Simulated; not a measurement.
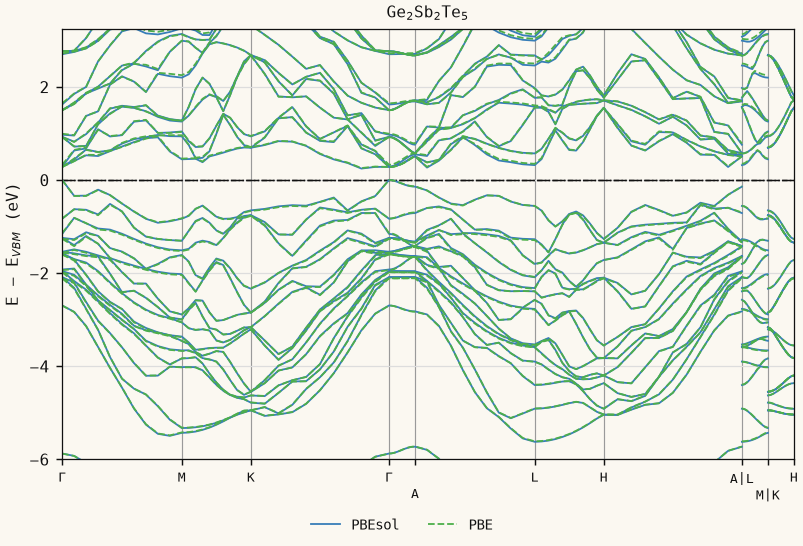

Band structures of Ge2Sb2Te5, space group P-3m1, 9 atoms in the cell (a = 4.294 Å, c = 17.101 Å (hexagonal axes)), by two methods on the same cell. Each is counted from its own valence-band top.

What changes from one method to the other?

Answer. The gap hardly changes: PBEsol gives a gap of 0.24 eV along the path and PBE gives a gap of 0.26 eV along the path. Over the top 3 filled bands the two differ by 0.01 eV on average.

Settings. PBEsol: built-in PAW, no spin polarisation, no spin-orbit coupling, 7×7×2 k mesh, 420 eV cutoff, Fermi-Dirac smearing of 0.05 eV. PBE: built-in PAW, no spin polarisation, no spin-orbit coupling, 7×7×2 k mesh, 420 eV cutoff, Fermi-Dirac smearing of 0.05 eV.

Spin-orbit coupling is left out, which matters for Te, Sb and Ge and can close so small a gap. LDA, GGA and most meta-GGA functionals understate gaps. The cell comes from a database of computed structures, and whether it is the stable form of this composition wasn't checked. PBEsol: the PAW data sets were made with another functional.

Wall time of the runs with 9 atoms in the input: PBE band structure, 25 s; PBEsol band structure, 48 s. They ran on 4 threads of Arm Neoverse V1. The times give a sense of scale, and aren't a controlled comparison. The hosts were shared with other jobs. The program was a development build.
